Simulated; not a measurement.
Input of the run:

```
crystal:
  lattice:
    - [3.934695, 0.0, 0.0]
    - [0.0, 3.934695, 0.0]
    - [0.0, 0.0, 3.934695]
  atoms:
    - { symbol: Nb, position: [0.0, 0.0, 0.0] }
    - { symbol: Ir, position: [0.0, 0.5, 0.5] }
    - { symbol: Ir, position: [0.5, 0.0, 0.5] }
    - { symbol: Ir, position: [0.5, 0.5, 0.0] }
  symmetry: { tolerance: 0.0003 }
kpoints:
  mp_grid: { grid: [9, 9, 9], shift: [0, 0, 0] }
  band_path:
    path:
      - [0.0, 0.0, 0.0]
      - [0.0, 0.5, 0.0]
      - [0.5, 0.5, 0.0]
      - [0.0, 0.0, 0.0]
      - [0.5, 0.5, 0.5]
      - [0.0, 0.5, 0.0]
    npoints: 10
magnetization:
  spin_polarized: false
scf:
  occupations: { method: fermi_dirac }
  lower_state_search: "off"
  max_iter: 200
hamiltonian:
  pseudopotentials: { kind: paw }
  xc: pbe
basis:
  ecutwfc: 420
  fft_grid_basis: typed
output:
  forces: true
  stress: true
  eigenvalues: true
  bader: true
  populations: true
  elf: true
  write_potential: true
  volumetric_format: npy
  dos:
    e_range: [-12, 8]
    de: 0.05
    projected: { site_lists: { Ir: [Ir], Nb: [Nb] } }
checkpoint:
  read: saved_state
```

What will the band structure look like? The path is Γ–X–M–Γ–R–X.

A metal: 5 bands cross the Fermi level along this path. Bands cross the Fermi level on every line of the path. At R the nearest levels lie 0.42 eV below and 0.27 eV above the Fermi level.

Spin-orbit coupling is left out, which matters for Ir.

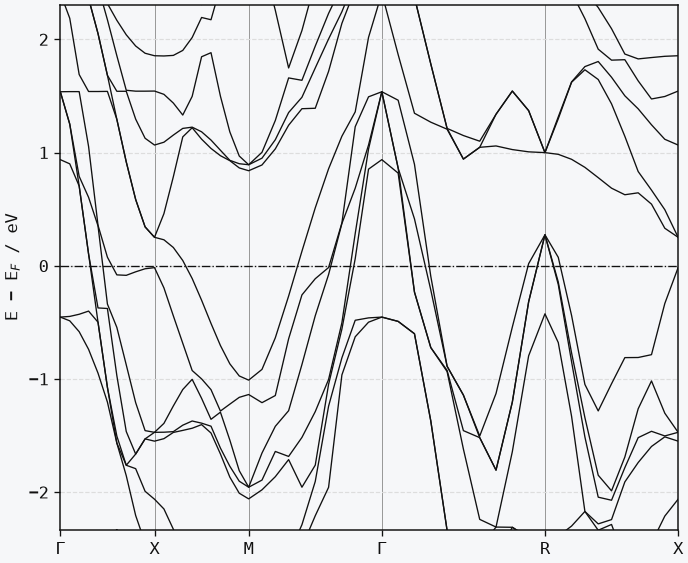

Band structure. Energies are counted from the Fermi level.

The picture comes from a calculation with the program.

Run time: the run behind this (4 atoms in its input) needed 24 s of wall time on one thread (processor not recorded). The program was a development build.
